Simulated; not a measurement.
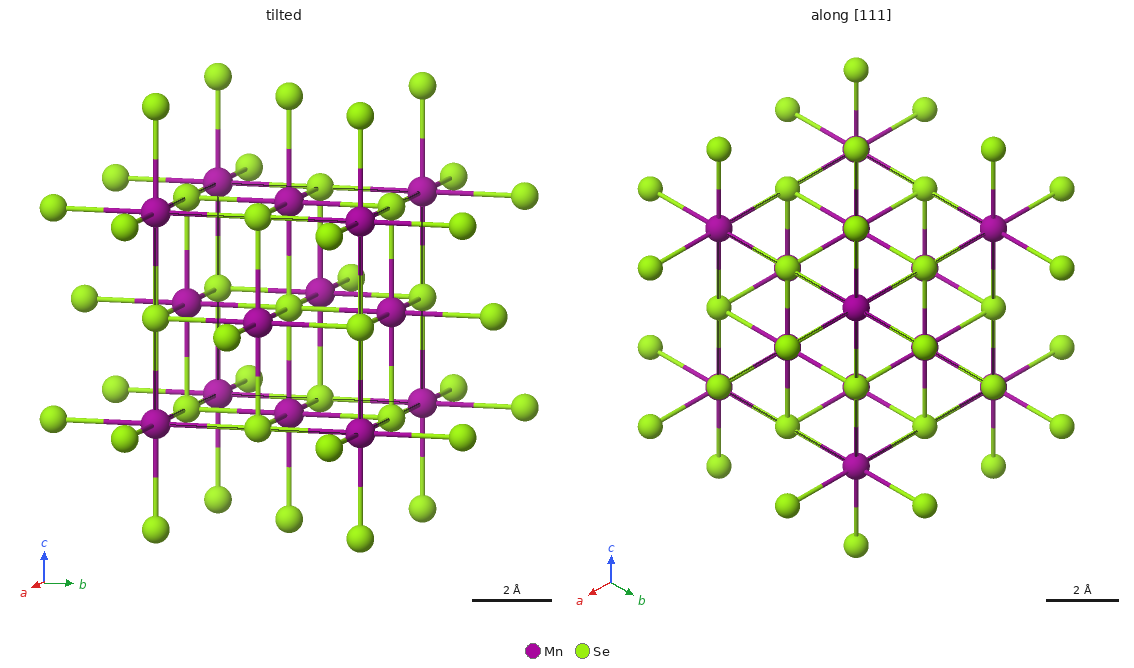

Ball-and-stick representation of a periodic structure, projected slightly off an axis and along [111]. Thin lines show the conventional unit cell, with boundary atoms drawn in all their periodic places. A few atoms beyond the faces are included. Cell: a = 5.435 Å, b = 5.435 Å, c = 5.435 Å, α = 90.00°, β = 90.00°, γ = 90.00°.

What structure is drawn here?

It has the composition MnSe. Space group: Fm-3m (No. 225). Lattice: face-centred cubic. Type of structure: rock salt (NaCl type). In the cell are 4 Mn, 4 Se, which makes 4 formula units. The Mn atoms are each bonded to six Se in an octahedral arrangement at about 2.7 Å. Se bonds to six Mn in an octahedral arrangement at about 2.7 Å. The bonds build a three-dimensional framework.

The structure was taken from a structure based on an entry of the Crystallography Open Database. The cell was then strained or its atoms displaced on purpose. It was run through an electronic-structure code as a DFT input.

The PBE single point behind this (2 atoms in its input) took 7.9 s of wall time on one thread (processor not recorded). The program was a development build.
